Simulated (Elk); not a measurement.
System: MgO, space group P-6m2 (No. 187), 2 atoms in the cell. The cell is scaled at fixed shape and fractional positions. At 10.02 Å³/atom, a = 2.938 Å, c = 2.680 Å (hexagonal axes). Level of theory: LDA, all-electron APW+lo, no spin polarisation, no spin-orbit coupling, 10×10×10 k mesh; code Elk.

At 10.02 Å³/atom the direct gaps are 3.35 eV (Γ), 6.47 eV (L) and 6.50 eV (M).

Q: How does each gap move from 9.42 Å³/atom to 10.62 Å³/atom?

A: Γ falls by 0.92 eV, L falls by 0.49 eV and M falls by 0.56 eV. Straight lines against ln V have slopes of −7.6 eV at Γ, −4.1 eV at L and −4.7 eV at M.

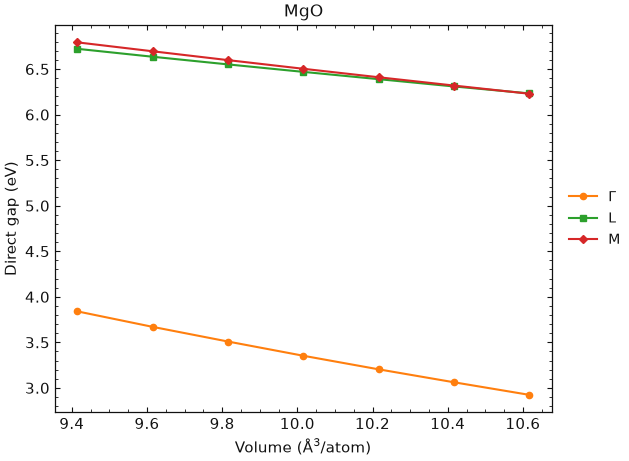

Direct gap at each named k point.

| volume | Γ (eV) | L (eV) | M (eV) |
| --- | --- | --- | --- |
| 9.42 Å³/atom | 3.84 | 6.72 | 6.79 |
| 9.62 Å³/atom | 3.67 | 6.63 | 6.70 |
| 9.82 Å³/atom | 3.51 | 6.55 | 6.60 |
| 10.02 Å³/atom | 3.35 | 6.47 | 6.50 |
| 10.22 Å³/atom | 3.20 | 6.39 | 6.41 |
| 10.42 Å³/atom | 3.06 | 6.31 | 6.32 |
| 10.62 Å³/atom | 2.92 | 6.23 | 6.23 |

The smallest gap over all k points computed is 3.43, 3.26, 3.11, 2.96, 2.81, 2.67 and 2.54 eV in turn; it lies up to 0.41 eV under the lowest value plotted. LDA, GGA and most meta-GGA functionals understate gaps. The usual form of MgO is rocksalt. The mesh misses K and H, where a smaller gap can lie.

Cost: 7 timed runs behind this (LDA equation of state; inputs of 2 atoms) needed 2.5 to 2.9 min of wall time each (median 2.7 min), on 2 threads of Intel Xeon 6975P-C (Granite Rapids). Launch command: `OMP_NUM_THREADS=2 elk`. The hosts were shared with other jobs, which can slow a run.
